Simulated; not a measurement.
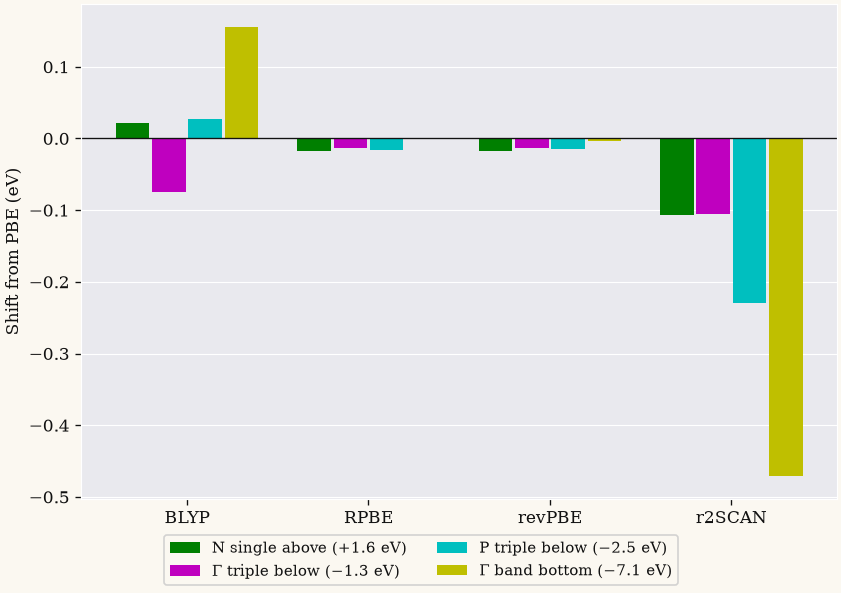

Levels near the Fermi level of bcc Mo, space group Im-3m (No. 229), 1 atom in the primitive cell (cubic a = 3.168 Å), a metal, by five methods on one cell, as shifts from PBE. Each level is counted from the Fermi level of its run and named by k point, degeneracy (spin aside) and side; the legend gives its PBE energy; the band bottom is the lowest valence level above the core-like shells.

Which method departs most from PBE, and how?

Answer. r2SCAN: it moves N single above by −0.11 eV, Γ triple below by −0.10 eV, P triple below by −0.23 eV and Γ band bottom by −0.47 eV. At these levels the other methods stay within 0.16 eV of PBE.

How does the occupied bandwidth compare?

Answer. The Fermi level lies 6.96 eV (BLYP), 7.12 eV (PBE), 7.11 eV (RPBE), 7.12 eV (revPBE) and 7.59 eV (r2SCAN) above the band bottom.

| method | N single above (eV) | Γ triple below (eV) | P triple below (eV) | Γ band bottom (eV) |
| --- | --- | --- | --- | --- |
| BLYP | 1.64 | −1.35 | −2.50 | −6.96 |
| PBE | 1.61 | −1.27 | −2.53 | −7.12 |
| RPBE | 1.60 | −1.29 | −2.54 | −7.11 |
| revPBE | 1.60 | −1.29 | −2.54 | −7.12 |
| r2SCAN | 1.51 | −1.38 | −2.76 | −7.59 |

Settings. BLYP: all-electron LAPW, 12×12×12 k mesh, Fermi-Dirac smearing of 0.05 eV. PBE: all-electron LAPW, 12×12×12 k mesh, Gaussian smearing of 0.02 eV. RPBE: all-electron LAPW, 12×12×12 k mesh, Fermi-Dirac smearing of 0.05 eV. revPBE: all-electron LAPW, 12×12×12 k mesh, Fermi-Dirac smearing of 0.05 eV. r2SCAN: all-electron LAPW, 12×12×12 k mesh, Fermi-Dirac smearing of 0.05 eV. No run carries moments or holds spin-orbit coupling.

The meshes or smearings differ, which moves the Fermi levels.

Wall time of the runs: BLYP band structure, 5.2 s; r2SCAN single point, 5.3 s; PBE single point, 5.8 s; revPBE band structure, 6 s; RPBE band structure, 7.7 s. They ran on one thread of various AMD EPYC, Arm Neoverse and Intel Xeon processors. Launch command: `dft run input.yaml --threads 1 --pin off --max-ram 3072MiB --backend cpu --events-out ev --progress --plain --runs-dir out`. This isn't a like-for-like benchmark. The hosts were shared with other jobs. The program was a development build.
